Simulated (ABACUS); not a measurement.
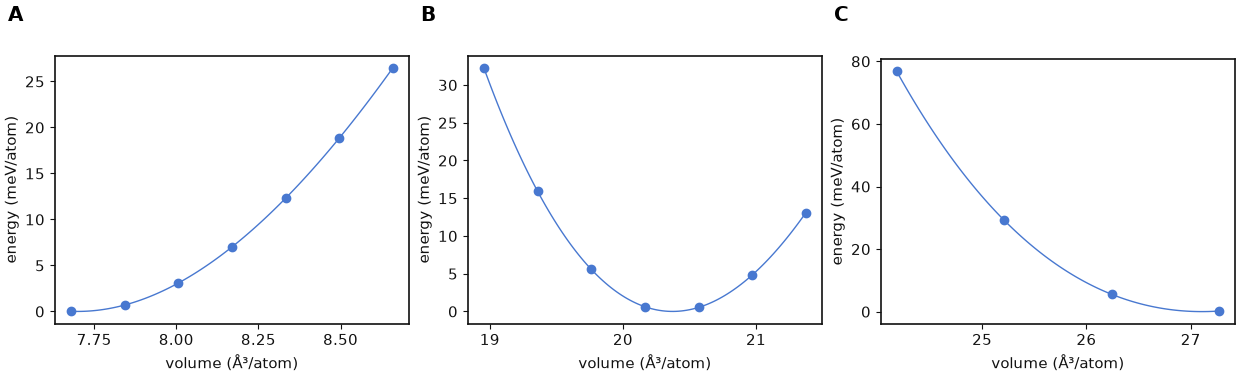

Each panel shows the energy against volume for one of these solids: LiF, Fm-3m (No. 225); Si, Fd-3m (No. 227); SnSe₂, P-3m1 (No. 164).

Method: DFT in plane waves or numerical atomic orbitals with pseudopotentials, no spin polarisation; energies at scaled volumes of the given cell, shape and fractions fixed, counted from the fit's minimum, third-order Birch-Murnaghan fit (ABACUS 3.10.1). Level: rSCAN.

**Match the panels to the solids.**

A is LiF (energy from 0.02 meV/atom to 26.49 meV/atom, V0 7.7 Å³/atom, B0 86.8 GPa); B is Si (energy from 0.53 meV/atom to 32.29 meV/atom, V0 20.37 Å³/atom, B0 92.5 GPa); C is SnSe₂ (energy from 0.18 meV/atom to 76.77 meV/atom, V0 27.11 Å³/atom, B0 59.4 GPa).

For LiF, limits of the calculation: the fit and the printed pressures may not fully agree, or the minimum may lie near the end of the range.

For SnSe₂, limits of the calculation: the atomic fractions, and in a volume scan the shape, are frozen while scaling, which makes layered, chain and framework solids too stiff.

Timing: 20 of the runs behind this (rSCAN equation of state; inputs of 2 to 3 atoms) needed 5 s to 2.3 min of wall time each (median 6.6 s), on 4 MPI ranks of Intel Xeon Platinum 8259CL (Skylake/Cascade Lake) or Intel Xeon Platinum 8488C (Sapphire Rapids). The hosts were shared with other jobs.
